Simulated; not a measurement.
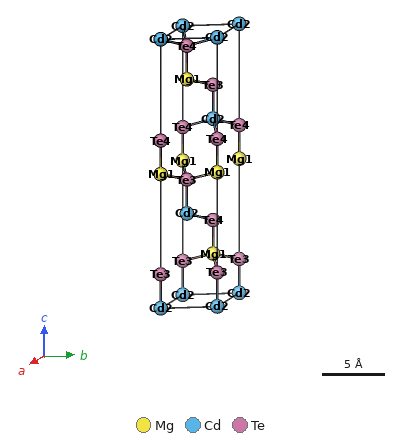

The input geometry (ball-and-stick view of the cell 3 times as large as that of the calculation, set on its symmetry axes, seen slightly off an axis; atoms are numbered from 1 in the order of the input). Near neighbours in the crystal (not all of them lie inside the picture): Mg has 4 Te at 2.80 to 2.81 Å; Cd has 4 Te at 2.84 Å; Te has 1 Cd at 2.84 Å and 3 Mg at 2.81 Å; Te has 3 Cd at 2.84 Å and 1 Mg at 2.80 Å.

Run report: MgCdTe2, geometry relaxation (part 1 of 3)

System: MgCdTe2 (4 atoms in the cell).
Method: DFT, PBEsol, plane waves, PAW.

The structure derives from a Materials Project entry. The run did not end well. Figures and captions count atoms from 1; the log counts them from 0 in places.

### What the program printed
```
Warning: basis.ecutwfc = 420 eV is below the records' recommended 640 eV, and the density's cutoff is lower with it unless basis.ecutrho_ratio is high enough to keep the records' density cutoff: compare with a run at a higher cutoff
basis.fft_grid_basis auto: the FFT boxes are laid along the combinations [[1, 0, -1], [0, 1, -1], [0, 0, 1]] of the cell's own vectors, 4.611, 4.611 and 7.965 Å long. The dense box has 32×32×54 points. Along the cell's own vectors, as sized, it would have 54×54×54, 2.85 times as many. Of the 6 symmetry operations that the crystal satisfies within crystal.symmetry.tolerance (time reversal apart; of a slab, those that keep its plane) the dense box along the cell's own vectors carries 6, and the one as laid loses 4 of those. basis.fft_grid_basis: typed keeps the cell's own vectors: state it where this run's energies or levels are differenced outside the engine with another run's, or held beside a run that keeps those vectors.
Engine: dft, aarch64-unknown-linux-gnu
Pseudopotentials: kind: paw
Pseudopotential: Mg, paw, valence charge 10, recommended cutoff 620 eV (normal), Mg.paw
Pseudopotential: Cd, paw, valence charge 20, recommended cutoff 520 eV (normal), Cd.paw
Pseudopotential: Te, paw, valence charge 16, recommended cutoff 640 eV (normal), Te.paw
Functional definition: PBEsol
  exchange = pbesol_x
  correlation = pbesol_c
Crystal: 4 atoms, lattice volume = 138.229 Å³
Basis set: ecut = 420 eV, 2713 PW (Γ), FFT grids on a1−a3, a2−a3, a3, exchange–correlation on 64×64×108 points (8 copies of the dense FFT grid, shifted against one another)
Bands: 38, of which v1, the nominal top of the filled ones, is band 31 counted from 1 (30 counted from 0)
Symmetry: 6 space group operations
Space group: R3m (ITA 160), of the structure as read, at distance tolerance 5.2e-5 Å
k-points: 65 of 512 (time reversal used)
Non-local potential: Mg, projectors of the file, l = 0: 2, l = 1: 3, l = 2: 1, l = 3: 1
Non-local potential: Cd, projectors of the file, l = 0: 3, l = 1: 3, l = 2: 2, l = 3: 2
Non-local potential: Te, projectors of the file, l = 0: 2, l = 1: 2, l = 2: 3, l = 3: 2
PAW form: soft (Blöchl's): semilocal exchange-correlation on the pseudo side does not see the compensation charge
PAW frozen core: Mg, regenerated for the run's functional, and the local potential with it (the file was generated under x = pbe(κ = 0.804, μ = 0.2195149727645171), c = pbe(β = 0.06672455060314922))
PAW frozen core: Cd, regenerated for the run's functional, and the local potential with it (the file was generated under x = pbe(κ = 0.804, μ = 0.2195149727645171), c = pbe(β = 0.06672455060314922))
PAW frozen core: Te, regenerated for the run's functional, and the local potential with it (the file was generated under x = pbe(κ = 0.804, μ = 0.2195149727645171), c = pbe(β = 0.06672455060314922))
PAW one-centre angular grid: Mg, 194 points (default); XC on 64 Gauss nodes
PAW one-centre angular grid: Cd, 590 points (default); XC on 64 Gauss nodes
PAW one-centre angular grid: Te, 590 points (default); XC on 64 Gauss nodes
Initial density: superposition of atomic densities (chi_scale 0.1, normalization cell, long waves kept (reshape's long-wave potential 0.02 eV rms))
Initial wavefunctions: pseudopotential atomic-orbital guess
Functional: x = pbesol(κ = 0.804, μ = 0.12345679012345678), c = pbesol(β = 0.046)
SCF iter   1: F=—  HF=-23905.716262 eV  |F-HF|=—  |Δ(HF+E_count)|=         —  Δρ=3.09e-2  dr2=9.48e-1  ethr=3.10e-3  ⟨swp⟩=8.4  Hψ=10987  notcnv=0  defer=2
preconditioner: auto → Resta (q_TF=auto, 2.387 Å⁻¹)  ε∞=3.5  [insulator: Δε(μ)=1.122 eV  Ē_g=10.270 eV  σ=0.050 eV  W_gap=1.00  n_scr=28 (ndim 8)  ℏωp=16.1 eV  f_vac=0.111  D(μ)=-0.00/eV (n_scr^D=0)  ε∞_Penn≈3.5]
SCF iter   2: F=—  HF=-23905.360670 eV  |F-HF|=—  |Δ(HF+E_count)|=   3.56e-1  S|Δr|=    0.00e0  Δρ=1.36e-2  dr2=2.04e-1  ethr=1.53e-3  ⟨swp⟩=2.4  Hψ=4837  notcnv=0  defer=139
SCF iter   3: F=—  HF=-23905.318570 eV  |F-HF|=—  |Δ(HF+E_count)|=   4.21e-2  S|Δr|=    0.00e0  Δρ=4.00e-3  dr2=2.26e-2  ethr=3.29e-4  ⟨swp⟩=3.6  Hψ=4457  notcnv=0  defer=139
SCF iter   4: F=—  HF=-23905.318185 eV  |F-HF|=—  |Δ(HF+E_count)|=   3.85e-4  S|Δr|=    0.00e0  Δρ=1.10e-3  dr2=1.71e-3  ethr=3.65e-5  ⟨swp⟩=2.1  Hψ=3801  notcnv=0  defer=135
SCF iter   5: F=—  HF=-23905.318643 eV  |F-HF|=—  |Δ(HF+E_count)|=   4.58e-4  S|Δr|=    0.00e0  Δρ=3.83e-4  dr2=2.91e-4  ethr=2.76e-6  ⟨swp⟩=2.0  Hψ=4320  notcnv=0  defer=135
SCF iter   6: F=—  HF=-23905.318915 eV  |F-HF|=—  |Δ(HF+E_count)|=   2.72e-4  S|Δr|=    0.00e0  Δρ=8.85e-5  dr2=1.67e-5  ethr=4.70e-7  ⟨swp⟩=2.0  Hψ=3211  notcnv=0  defer=135
SCF iter   7: F=—  HF=-23905.318959 eV  |F-HF|=—  |Δ(HF+E_count)|=   4.37e-5  S|Δr|=    0.00e0  Δρ=3.56e-5  dr2=2.06e-6  ethr=2.69e-8  ⟨swp⟩=2.0  Hψ=3845  notcnv=0  defer=135
SCF iter   8: F=—  HF=-23905.318960 eV  |F-HF|=—  |Δ(HF+E_count)|=   1.65e-6  S|Δr|=    0.00e0  Δρ=9.55e-6  dr2=2.78e-7  ethr=3.32e-9  ⟨swp⟩=2.0  Hψ=3858  notcnv=0  defer=135
SCF iter   9: F=-23905.318961 eV  HF=-23905.318960 eV  |F-HF|=1.19e-8  |Δ(HF+E_count)|=   3.19e-7  S|Δr|=    0.00e0  Δρ=2.34e-6  dr2=1.02e-8  ethr=1.61e-10  ⟨swp⟩=12.0  Hψ=12430  notcnv=0
SCF 1 converged in 9 iterations: F = -23905.318961 eV  dr2 = 1.02e-8
  greatest PAW one-centre occupation: 0.999 electrons in one spin orbital (limit 2), on the Cd atom at site 1 (counted from 0), in its partial waves of l = 0
relax step   1: F+E_penalty+E_count = -23905.31896050 eV  Δ(F+E_penalty+E_count) = +0.000e0 eV  max|allowed force component| = 8.073e-2 eV/Å  Δτ_max = 0.0000 Å  P = -0.966 GPa  Ω = 138.229 Å³  (9 SCF iters, dr2 threshold 1.00e-7 eV, accepted)
Crystal: 4 atoms, lattice volume = 133.099 Å³
Basis set: ecut = 420 eV, 2599 PW (Γ), FFT grids on a1−a3, a2−a3, a3, exchange–correlation on 64×64×108 points (8 copies of the dense FFT grid, shifted against one another)
Initial density: handed on by an earlier stage of this run
Initial wavefunctions: those handed on with the density
iter 1 solved again at ethr=1.05e-5 eV; its pass at ethr=3.10e-3 eV (dr2=6.53e-3 eV) is discarded
SCF iter   1: F=—  HF=-23905.949959 eV  |F-HF|=—  |Δ(HF+E_count)|=         —  Δρ=2.99e-3  dr2=6.67e-3  ethr=1.05e-5  ⟨swp⟩=3.0  Hψ=14506  notcnv=0
preconditioner: auto → Resta (q_TF=auto, 2.402 Å⁻¹)  ε∞=3.5  [insulator: Δε(μ)=1.318 eV  Ē_g=10.394 eV  σ=0.050 eV  W_gap=1.00  n_scr=28 (ndim 8)  ℏωp=16.4 eV  f_vac=0.139  D(μ)=-0.00/eV (n_scr^D=0)  ε∞_Penn≈3.5]
SCF iter   2: F=—  HF=-23905.945818 eV  |F-HF|=—  |Δ(HF+E_count)|=   4.14e-3  S|Δr|=    0.00e0  Δρ=1.34e-3  dr2=1.20e-3  ethr=1.05e-5  ⟨swp⟩=2.0  Hψ=3969  notcnv=0
SCF iter   3: F=—  HF=-23905.945313 eV  |F-HF|=—  |Δ(HF+E_count)|=   5.05e-4  S|Δr|=    0.00e0  Δρ=3.74e-4  dr2=1.66e-4  ethr=1.93e-6  ⟨swp⟩=2.0  Hψ=3944  notcnv=0
SCF iter   4: F=—  HF=-23905.945321 eV  |F-HF|=—  |Δ(HF+E_count)|=   7.88e-6  S|Δr|=    0.00e0  Δρ=8.50e-5  dr2=1.73e-5  ethr=2.68e-7  ⟨swp⟩=2.1  Hψ=2966  notcnv=0
SCF iter   5: F=—  HF=-23905.945325 eV  |F-HF|=—  |Δ(HF+E_count)|=   4.19e-6  S|Δr|=    0.00e0  Δρ=4.71e-5  dr2=2.61e-6  ethr=2.79e-8  ⟨swp⟩=2.0  Hψ=4355  notcnv=0
SCF iter   6: F=-23905.945326 eV  HF=-23905.945326 eV  |F-HF|=2.41e-7  |Δ(HF+E_count)|=   9.61e-7  S|Δr|=    0.00e0  Δρ=9.92e-6  dr2=1.62e-7  ethr=6.45e-10  ⟨swp⟩=7.7  Hψ=12336  notcnv=0
SCF 2 converged in 6 iterations: F = -23905.945326 eV  dr2 = 1.62e-7
relax step   2: F+E_penalty+E_count = -23905.94532634 eV  Δ(F+E_penalty+E_count) = -6.264e-1 eV  max|allowed force component| = 1.356e-1 eV/Å  Δτ_max = 0.0274 Å  P = +5.428 GPa  Ω = 133.099 Å³  energy of the carried Pulay correction = +6.992e-1 eV  (6 SCF iters, dr2 threshold 4.00e-7 eV, rejected (line search))
Crystal: 4 atoms, lattice volume = 137.394 Å³
iter 1 solved again at ethr=7.29e-6 eV; its pass at ethr=3.10e-3 eV (dr2=4.52e-3 eV) is discarded
SCF iter   1: F=—  HF=-23905.437202 eV  |F-HF|=—  |Δ(HF+E_count)|=         —  Δρ=2.41e-3  dr2=4.58e-3  ethr=7.29e-6  ⟨swp⟩=3.0  Hψ=14310  notcnv=0
preconditioner: auto → Resta (q_TF=auto, 2.389 Å⁻¹)  ε∞=3.5  [insulator: Δε(μ)=1.223 eV  Ē_g=10.300 eV  σ=0.050 eV  W_gap=1.00  n_scr=28 (ndim 8)  ℏωp=16.2 eV  f_vac=0.156  D(μ)=-0.00/eV (n_scr^D=0)  ε∞_Penn≈3.5]
SCF iter   2: F=—  HF=-23905.434346 eV  |F-HF|=—  |Δ(HF+E_count)|=   2.86e-3  S|Δr|=    0.00e0  Δρ=1.07e-3  dr2=8.30e-4  ethr=7.29e-6  ⟨swp⟩=2.2  Hψ=4014  notcnv=0
SCF iter   3: F=—  HF=-23905.433996 eV  |F-HF|=—  |Δ(HF+E_count)|=   3.50e-4  S|Δr|=    0.00e0  Δρ=2.99e-4  dr2=1.15e-4  ethr=1.34e-6  ⟨swp⟩=2.0  Hψ=3941  notcnv=0
SCF iter   4: F=—  HF=-23905.433991 eV  |F-HF|=—  |Δ(HF+E_count)|=   4.56e-6  S|Δr|=    0.00e0  Δρ=7.27e-5  dr2=1.32e-5  ethr=1.85e-7  ⟨swp⟩=2.3  Hψ=3316  notcnv=0
SCF iter   5: F=—  HF=-23905.434012 eV  |F-HF|=—  |Δ(HF+E_count)|=   2.05e-5  S|Δr|=    0.00e0  Δρ=3.97e-5  dr2=1.98e-6  ethr=2.13e-8  ⟨swp⟩=2.0  Hψ=4357  notcnv=0
SCF iter   6: F=—  HF=-23905.434014 eV  |F-HF|=—  |Δ(HF+E_count)|=   2.11e-6  S|Δr|=    0.00e0  Δρ=8.57e-6  dr2=1.31e-7  ethr=3.20e-9  ⟨swp⟩=2.0  Hψ=4395  notcnv=0
SCF iter   7: F=—  HF=-23905.434014 eV  |F-HF|=—  |Δ(HF+E_count)|=   2.60e-7  S|Δr|=    0.00e0  Δρ=3.86e-6  dr2=1.90e-8  ethr=2.11e-10  ⟨swp⟩=2.0  Hψ=3434  notcnv=0
SCF iter   8: F=—  HF=-23905.434014 eV  |F-HF|=—  |Δ(HF+E_count)|=   6.15e-9  S|Δr|=    0.00e0  Δρ=7.71e-7  dr2=8.82e-10  ethr=3.07e-11  ⟨swp⟩=2.0  Hψ=4371  notcnv=0
SCF iter   9: F=—  HF=-23905.434014 eV  |F-HF|=—  |Δ(HF+E_count)|=   2.22e-9  S|Δr|=    0.00e0  Δρ=1.60e-7  dr2=5.25e-11  ethr=1.42e-12  ⟨swp⟩=2.6  Hψ=4459  notcnv=0
SCF iter  10: F=-23905.434014 eV  HF=-23905.434014 eV  |F-HF|=3.64e-12  |Δ(HF+E_count)|=  9.09e-11  S|Δr|=    0.00e0  Δρ=4.86e-8  dr2=4.84e-12  ethr=1.00e-12  ⟨swp⟩=6.1  Hψ=10672  notcnv=0
SCF 3 converged in 10 iterations: F = -23905.434014 eV  dr2 = 4.84e-12
relax step   3: F+E_penalty+E_count = -23905.43401437 eV  Δ(F+E_penalty+E_count) = -1.151e-1 eV  max|allowed force component| = 3.345e-2 eV/Å  Δτ_max = 0.0067 Å  P = +0.082 GPa  Ω = 137.394 Å³  energy of the carried Pulay correction = +1.120e-1 eV  (10 SCF iters, accepted)
Crystal: 4 atoms, lattice volume = 137.420 Å³
iter 1 solved again at ethr=1.51e-8 eV; its pass at ethr=3.10e-3 eV (dr2=9.35e-6 eV) is discarded
SCF iter   1: F=—  HF=-23905.430611 eV  |F-HF|=—  |Δ(HF+E_count)|=         —  Δρ=1.16e-4  dr2=8.57e-6  ethr=1.51e-8  ⟨swp⟩=3.1  Hψ=13009  notcnv=0
preconditioner: auto → Resta (q_TF=auto, 2.389 Å⁻¹)  ε∞=3.5  [insulator: Δε(μ)=1.220 eV  Ē_g=10.283 eV  σ=0.050 eV  W_gap=1.00  n_scr=28 (ndim 8)  ℏωp=16.2 eV  f_vac=0.151  D(μ)=-0.00/eV (n_scr^D=0)  ε∞_Penn≈3.5]
SCF iter   2: F=—  HF=-23905.430625 eV  |F-HF|=—  |Δ(HF+E_count)|=   1.48e-5  S|Δr|=    0.00e0  Δρ=5.30e-5  dr2=1.45e-6  ethr=1.38e-8  ⟨swp⟩=2.0  Hψ=3963  notcnv=0
SCF iter   3: F=—  HF=-23905.430625 eV  |F-HF|=—  |Δ(HF+E_count)|=   1.30e-7  S|Δr|=    0.00e0  Δρ=1.31e-5  dr2=1.51e-7  ethr=2.34e-9  ⟨swp⟩=2.0  Hψ=3643  notcnv=0
SCF iter   4: F=-23905.430625 eV  HF=-23905.430625 eV  |F-HF|=5.93e-10  |Δ(HF+E_count)|=   1.36e-9  S|Δr|=    0.00e0  Δρ=2.33e-6  dr2=1.14e-8  ethr=1.13e-10  ⟨swp⟩=6.8  Hψ=11703  notcnv=0
SCF 4 converged in 4 iterations: F = -23905.430625 eV  dr2 = 1.14e-8
relax step   4: F+E_penalty+E_count = -23905.43062521 eV  Δ(F+E_penalty+E_count) = +3.389e-3 eV  max|allowed force component| = 2.265e-2 eV/Å  Δτ_max = 0.0020 Å  P = +0.052 GPa  Ω = 137.420 Å³  energy of the carried Pulay correction = +1.086e-1 eV  (4 SCF iters, dr2 threshold 6.99e-8 eV, accepted)
Crystal: 4 atoms, lattice volume = 137.491 Å³
iter 1 solved again at ethr=1.20e-7 eV; its pass at ethr=3.10e-3 eV (dr2=7.42e-5 eV) is discarded
SCF iter   1: F=—  HF=-23905.421178 eV  |F-HF|=—  |Δ(HF+E_count)|=         —  Δρ=3.45e-4  dr2=6.94e-5  ethr=1.20e-7  ⟨swp⟩=3.0  Hψ=12994  notcnv=0
preconditioner: auto → Resta (q_TF=auto, 2.389 Å⁻¹)  ε∞=3.5  [insulator: Δε(μ)=1.218 eV  Ē_g=10.283 eV  σ=0.050 eV  W_gap=1.00  n_scr=28 (ndim 8)  ℏωp=16.1 eV  f_vac=0.151  D(μ)=-0.00/eV (n_scr^D=0)  ε∞_Penn≈3.5]
SCF iter   2: F=—  HF=-23905.421191 eV  |F-HF|=—  |Δ(HF+E_count)|=   1.33e-5  S|Δr|=    0.00e0  Δρ=1.62e-4  dr2=1.43e-5  ethr=1.12e-7  ⟨swp⟩=2.0  Hψ=3246  notcnv=0
SCF iter   3: F=—  HF=-23905.421181 eV  |F-HF|=—  |Δ(HF+E_count)|=   1.02e-5  S|Δr|=    0.00e0  Δρ=3.52e-5  dr2=1.44e-6  ethr=2.31e-8  ⟨swp⟩=2.1  Hψ=3608  notcnv=0
SCF iter   4: F=—  HF=-23905.421181 eV  |F-HF|=—  |Δ(HF+E_count)|=   1.20e-7  S|Δr|=    0.00e0  Δρ=6.30e-6  dr2=1.04e-7  ethr=2.32e-9  ⟨swp⟩=2.0  Hψ=2884  notcnv=0
SCF iter   5: F=-23905.421181 eV  HF=-23905.421181 eV  |F-HF|=1.08e-9  |Δ(HF+E_count)|=   2.63e-8  S|Δr|=    0.00e0  Δρ=2.43e-6  dr2=7.80e-9  ethr=5.79e-11  ⟨swp⟩=6.7  Hψ=11682  notcnv=0
SCF 5 converged in 5 iterations: F = -23905.421181 eV  dr2 = 7.80e-9
relax step   5: F+E_penalty+E_count = -23905.42118095 eV  Δ(F+E_penalty+E_count) = +9.444e-3 eV  max|allowed force component| = 1.077e-2 eV/Å  Δτ_max = 0.0055 Å  P = -0.027 GPa  Ω = 137.491 Å³  energy of the carried Pulay correction = +9.907e-2 eV  (5 SCF iters, dr2 threshold 3.59e-8 eV, accepted)
Crystal: 4 atoms, lattice volume = 137.465 Å³
iter 1 solved again at ethr=1.68e-8 eV; its pass at ethr=3.10e-3 eV (dr2=1.04e-5 eV) is discarded
SCF iter   1: F=—  HF=-23905.424592 eV  |F-HF|=—  |Δ(HF+E_count)|=         —  Δρ=1.22e-4  dr2=8.91e-6  ethr=1.68e-8  ⟨swp⟩=3.0  Hψ=12975  notcnv=0
preconditioner: auto → Resta (q_TF=auto, 2.389 Å⁻¹)  ε∞=3.5  [insulator: Δε(μ)=1.218 eV  Ē_g=10.284 eV  σ=0.050 eV  W_gap=1.00  n_scr=28 (ndim 8)  ℏωp=16.1 eV  f_vac=0.151  D(μ)=-0.00/eV (n_scr^D=0)  ε∞_Penn≈3.5]
SCF iter   2: F=—  HF=-23905.424610 eV  |F-HF|=—  |Δ(HF+E_count)|=   1.76e-5  S|Δr|=    0.00e0  Δρ=5.81e-5  dr2=1.88e-6  ethr=1.44e-8  ⟨swp⟩=2.2  Hψ=3740  notcnv=0
SCF iter   3: F=—  HF=-23905.424610 eV  |F-HF|=—  |Δ(HF+E_count)|=   1.39e-8  S|Δr|=    0.00e0  Δρ=1.32e-5  dr2=2.18e-7  ethr=3.04e-9  ⟨swp⟩=2.0  Hψ=3412  notcnv=0
SCF iter   4: F=-23905.424610 eV  HF=-23905.424610 eV  |F-HF|=2.87e-10  |Δ(HF+E_count)|=   1.31e-8  S|Δr|=    0.00e0  Δρ=2.93e-6  dr2=1.75e-8  ethr=3.08e-11  ⟨swp⟩=5.0  Hψ=12872  notcnv=0
SCF 6 converged in 4 iterations: F = -23905.424610 eV  dr2 = 1.75e-8
```

Timing: a run of the calculation behind this (4 atoms in its input) was stopped at its time limit after 4.2 min of wall time on 2 threads of Arm Neoverse V1, with a peak memory of 0.55 GiB. The command was `dft run input.yaml --threads 2 --pin off --max-ram 5120MiB --backend cpu --events-out ev --progress --plain --runs-dir out`. The host was shared, so the time is rough. The program was a development build.
